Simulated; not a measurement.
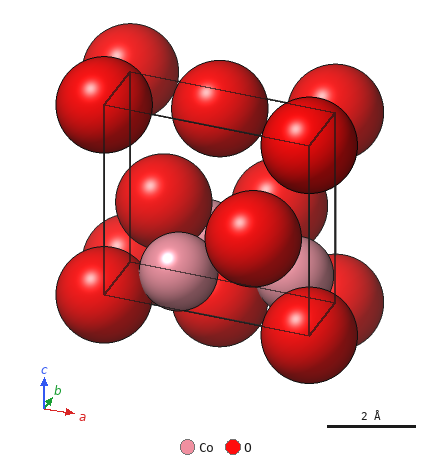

Space-filling representation of a periodic structure, projected slightly off an axis. The frame is the conventional unit cell; atoms at its boundary are shown with their periodic copies.

The lattice constants are a = 4.83 Å, b = 2.82 Å, c = 4.50 Å, α = 90.00°, β = 98.00°, γ = 90.00°.

The composition is CoO2.

What are the crystal system and the lattice centring?

Base-centred monoclinic.

What is the Hermann-Mauguin symbol of the space group?

Cm (No. 8), with Co on 2a, O on 2a and O on 2a.

Its origin is a structure as deposited in the Crystallography Open Database. Earlier steps of the study may have refined or changed the cell and positions. It went into a calculation with the program.

At this level of theory the cell isn't at rest (stretched, at -8 GPa and force components up to 2.2 eV/Å), so its distances can differ from those at equilibrium, the more so the softer the solid.

Time and hardware: the PBE+D3(BJ) single point behind this (3 atoms in its input) took 3.4 min (wall time) on one thread of Arm Neoverse V2. The host was shared with other jobs. The program was a development build.
